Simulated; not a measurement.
System: Al$_{8}$In$_{7}$SnSb$_{16}$ (cell charge −1, with a compensating background) (cell with a defect).

Input file:

```
crystal:
  lattice:
    - [0.0, 9.0766373438, 6.4307108723]
    - [9.0766373438, 0.0, -6.4307108723]
    - [-9.0766373438, 0.0, -6.4307108723]
  atoms:
    - { symbol: Al, position: [-0.0026596125, 0.2498868174, 0.7482549085] }
    - { symbol: Al, position: [0.4983680912, 0.9974535701, 0.5001131826] }
    - { symbol: Al, position: [-0.0026596125, 0.4982549085, 0.4998868174] }
    - { symbol: Al, position: [0.0016319088, 0.0017450915, 0.9990854789] }
    - { symbol: Al, position: [0.5026596125, 0.7509145211, 0.7525464299] }
    - { symbol: Al, position: [0.4983680912, 0.2501131826, 0.2474535701] }
    - { symbol: Al, position: [0.0016319088, 0.7490854789, 0.2517450915] }
    - { symbol: Al, position: [0.5026596125, 0.5025464299, 1.0009145211] }
    - { symbol: Sn, position: [0.25, 0.25, 0.5] }
    - { symbol: In, position: [0.7481917523, 0.0013704821, 0.2513704821] }
    - { symbol: In, position: [0.25, 0.4986295179, 0.2468212702] }
    - { symbol: In, position: [0.25, -0.0031787298, 0.7486295179] }
    - { symbol: In, position: [0.75, 0.75, 0.5] }
    - { symbol: In, position: [0.75, 0.25, 0.0] }
    - { symbol: In, position: [0.25, 0.75, 0.0] }
    - { symbol: In, position: [0.7518082477, 0.5031787298, 0.7531787298] }
    - { symbol: Sb, position: [0.25, 0.5126757062, 0.5087437052] }
    - { symbol: Sb, position: [0.7486100385, 0.2595140479, 0.259094103] }
    - { symbol: Sb, position: [0.25, 0.7586323041, 0.2591473401] }
    - { symbol: Sb, position: [0.25, 0.2587437052, 0.7626757062] }
    - { symbol: Sb, position: [0.7486100385, 0.009094103, 0.5095140479] }
    - { symbol: Sb, position: [0.7513899615, 0.5104840645, 0.0109040094] }
    - { symbol: Sb, position: [0.25, 0.0091473401, 0.0086323041] }
    - { symbol: Sb, position: [0.7513899615, 0.7609040094, 0.7604840645] }
    - { symbol: Sb, position: [-0.0039320009, 0.9873242938, 0.2373242938] }
    - { symbol: Sb, position: [0.500515036, 0.7413676959, 0.9913676959] }
    - { symbol: Sb, position: [-0.0004199449, 0.2404859521, 0.9890959906] }
    - { symbol: Sb, position: [-0.0004199449, 0.7390959906, 0.4904859521] }
    - { symbol: Sb, position: [0.5004199449, 0.490905897, 0.2395159355] }
    - { symbol: Sb, position: [0.5004199449, 0.9895159355, 0.740905897] }
    - { symbol: Sb, position: [-0.000515036, 0.4908526599, 0.7408526599] }
    - { symbol: Sb, position: [0.5039320009, 0.2412562948, 0.4912562948] }
  host:
    lattice:
      - [4.5383186719, 0.0, 0.0]
      - [0.0, 4.5383186719, 0.0]
      - [0.0, 0.0, 6.4307108723]
    atoms:
      - { symbol: Al, position: [0.0, 0.0, 0.0] }
      - { symbol: In, position: [0.5, 0.5, 0.5] }
      - { symbol: Sb, position: [0.0, 0.5, 0.2323865337] }
      - { symbol: Sb, position: [0.5, 0.0, 0.7676134663] }
total_charge: -1
basis:
  ecutwfc: 420
  xc_grid: 2
kpoints:
  mp_grid: { grid: [2, 2, 2], shift: [0.0, 0.0, 0.0] }
hamiltonian:
  xc: pbe
scf:
  occupations: { method: gaussian, width: 0.02 }
output:
  forces: true
  stress: false
  eigenvalues: true
  charged_corrections:
    defect_position: [0.25, 0.25, 0.5]
    epsilon: [[18.0148, 0.0, 0.0], [0.0, 18.0148, 0.0], [0.0, 0.0, 16.9512]]
  write_density: true
  write_potential: true
  elf: true
  volumetric_format: npy
relax:
  adjacent_minimum: "off"
  f_tol: 0.025
  max_steps: 45
```

Launched as:

```sh
dft run input.yaml --threads 4 --pin off --max-ram 8192MiB --backend cpu --events-out ev --progress --plain --runs-dir out
```

The fields are those of the relaxed geometry.

Computed with DFT PBE, scalar-relativistic, plane waves, PAW.

> What can the converged valence pseudo-density and electron localisation function tell about the bonding?

Al–Sb (2.71 Å): the density is about 0.39 e/Å³ at the midpoint; the ELF is about 0.85 at the midpoint.
In–Sb (2.85 Å): the density is about 0.34 e/Å³ at the midpoint; the ELF peaks at about 0.65 between the atoms.
Sn–Sb (2.92 Å): ρ at the midpoint is about 0.33 e/Å³; the ELF peaks at about 0.65 between the atoms.

> Does the calculation make it a metal, or give it a gap?

It has no gap at the Fermi level in this calculation.

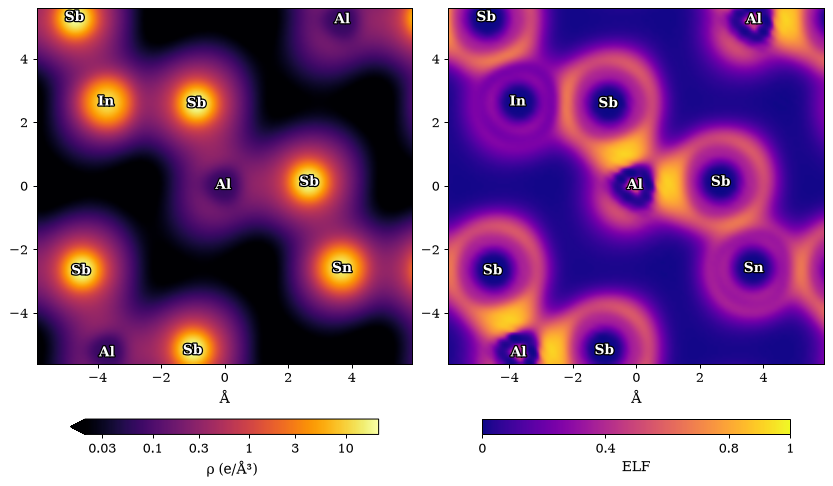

Computed valence pseudo-density and electron localisation function on the (001) plane of the calculation cell, in this order. 

The density is the valence pseudo-density of a PAW calculation; it isn't the true density close to the nuclei.

The PBE relaxation behind this (32 atoms in its input) took 49 s of wall time on 4 threads of Intel Xeon 6975P-C (Granite Rapids), with a peak memory of 4.4 GiB. The machine was shared with other jobs. The program was a development build.
